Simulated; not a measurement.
System: GaN (slab), 12 atoms in the cell.

```cif
data_structure
_symmetry_space_group_name_H-M 'P 1'
_symmetry_Int_Tables_number 1
_cell_length_a 3.2184
_cell_length_b 5.2430
_cell_length_c 29.4983
_cell_angle_alpha 90.000
_cell_angle_beta 90.000
_cell_angle_gamma 90.000
_cell_volume 497.76
loop_
_atom_site_label
_atom_site_type_symbol
_atom_site_fract_x
_atom_site_fract_y
_atom_site_fract_z
_atom_site_occupancy
Ga1 Ga 0.00000 0.22245 0.25907 1
N1 N 0.00000 0.56744 0.24995 1
Ga2 Ga 0.50000 0.68685 0.27725 1
N2 N 0.50000 0.06253 0.28040 1
Ga3 Ga 0.50000 0.19416 0.34587 1
N3 N 0.50000 0.56839 0.34371 1
Ga4 Ga 0.00000 0.68852 0.37439 1
N4 N 0.00000 0.06637 0.37579 1
Ga5 Ga 0.00000 0.18949 0.43981 1
N5 N 0.00000 0.56653 0.43820 1
Ga6 Ga 0.50000 0.69894 0.46884 1
N6 N 0.50000 0.06922 0.47286 1
```

Method: DFT PBE, scalar-relativistic, plane waves, PAW, no spin polarisation, 8×5×1 k mesh, 420 eV cutoff, Gaussian smearing of 0.05 eV.

What does the potential across the slab give for the band edges against vacuum?

From the vacuum level at the right face the ionisation potential is 5.25 eV and the electron affinity 4.54 eV; the left face gives the same. The slab's gap, their difference before rounding, is 0.72 eV. The two vacuum levels nearly agree, so the slab has next to no dipole along its normal. The outermost atoms are 6.6 Å apart, which leaves 22.9 Å of vacuum in a cell 29.5 Å high.

The atoms aren't at rest in this cell (largest force 2.1 eV/Å), so the relaxed material can differ.

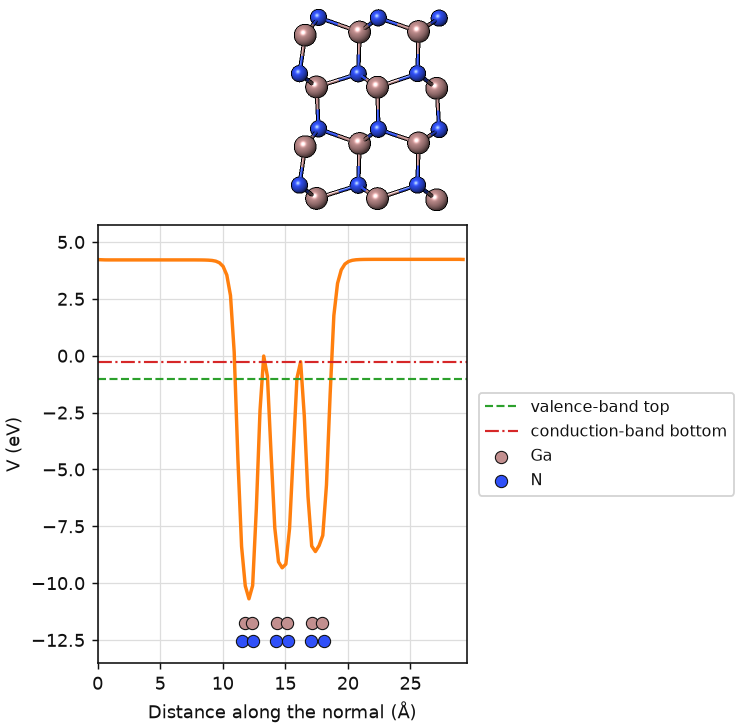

Plane-averaged electrostatic potential energy of an electron across the slab; circles at the bottom mark the heights of the atoms. The structure is drawn too.

Time and hardware: the PBE single point behind this (12 atoms in its input) took 18 s on 4 threads of Intel Xeon at 2.7 GHz, with a peak memory of 1.2 GiB. Launch command: `dft run input.yaml --threads 4 --pin off --max-ram 10240MiB --backend cpu --events-out ev --progress --plain --runs-dir out`. The host was shared with other jobs. The program was a development build.
